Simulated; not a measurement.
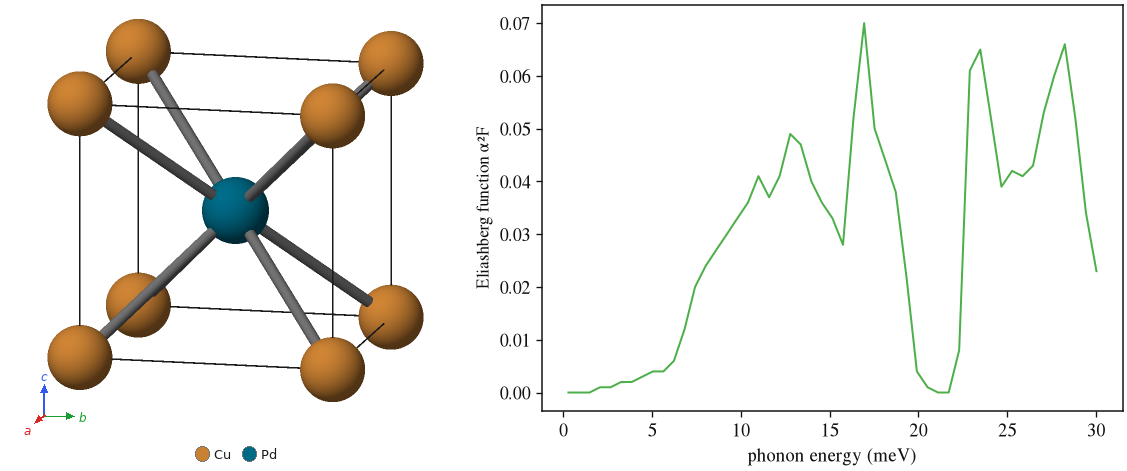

How it was computed, with an electronic-structure code: plane-wave density functional theory, PAW datasets, Methfessel-Paxton smearing 0.2 eV: Eliashberg function alpha2F from a displaced supercell, averaged over each step of the axis. Level: PBEsol, no spin polarisation.

PAW set soft_2; wave cutoff 420 eV; k mesh 12×12×12; supercell (2, 2, 2); fine mesh 24×24×24.

Cell as given: a = 2.961 Å, b = 2.961 Å, c = 2.961 Å, α = 90.00°, β = 90.00°, γ = 90.00°; 2 atoms.

Eliashberg function α²F against phonon energy for CuPd, space group Pm-3m (No. 221). The cell is drawn beside the plot.

The strongest peak lies near 16.9 meV, with others near 12.8, 23.5 and 28.2 meV; the spectrum ends near 30.3 meV.

Limits of the calculation: not converged in the fine mesh; small supercell, couplings not converged in it.

The PBEsol phonon run behind this took 2.7 min (wall time) on 8 threads of Intel Xeon at 2.5 GHz (Skylake/Cascade Lake), with a peak memory of 2.6 GiB. The host was shared with other jobs. The program was a development build.
